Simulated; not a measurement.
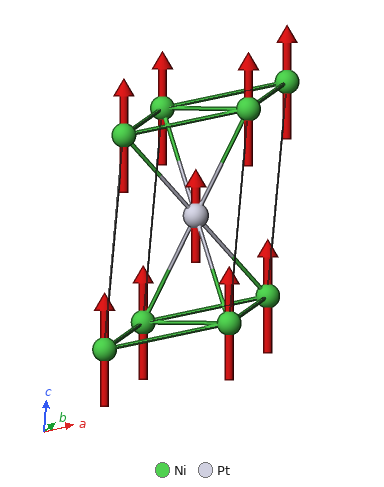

This ball-and-stick model is shown slightly off an axis. The lines enclose the cell (the run's own, in a reduced setting); boundary atoms appear with their images. Arrows are the site magnetic moments above 0.25 μB; longer means larger, and red and blue are up and down (without spin-orbit coupling the axis itself is arbitrary).

This is the state reached for NiPt. Calculation details: unnamed code, DFT PBEsol, scalar-relativistic, plane waves, PAW; a basis cut at 420 eV, k-points about 0.15 Å⁻¹ apart, Gaussian smearing of 0.1 eV, collinear spins.

### What is the magnetic arrangement?

Ferromagnetic (within this cell). Site moments: 1 Ni +0.8 μB and 1 Pt +0.3 μB. The net spin moment of the whole cell is 1.0 μB.

The initial geometry was a structure listed in the Materials Project, with elements exchanged, so it need not be a known form of the compound. The picture shows the end point of a geometry optimisation with the program, DFT PBEsol, scalar-relativistic, plane waves, PAW.

The PBEsol cell relaxation behind this (2 atoms in its input) needed 6.1 min (wall time) on one thread (processor not recorded). Command: `dft run input.yaml --threads 1 --pin off --max-ram 1331MiB --backend cpu --events-out ev --progress --plain --runs-dir out`. The program was a development build.
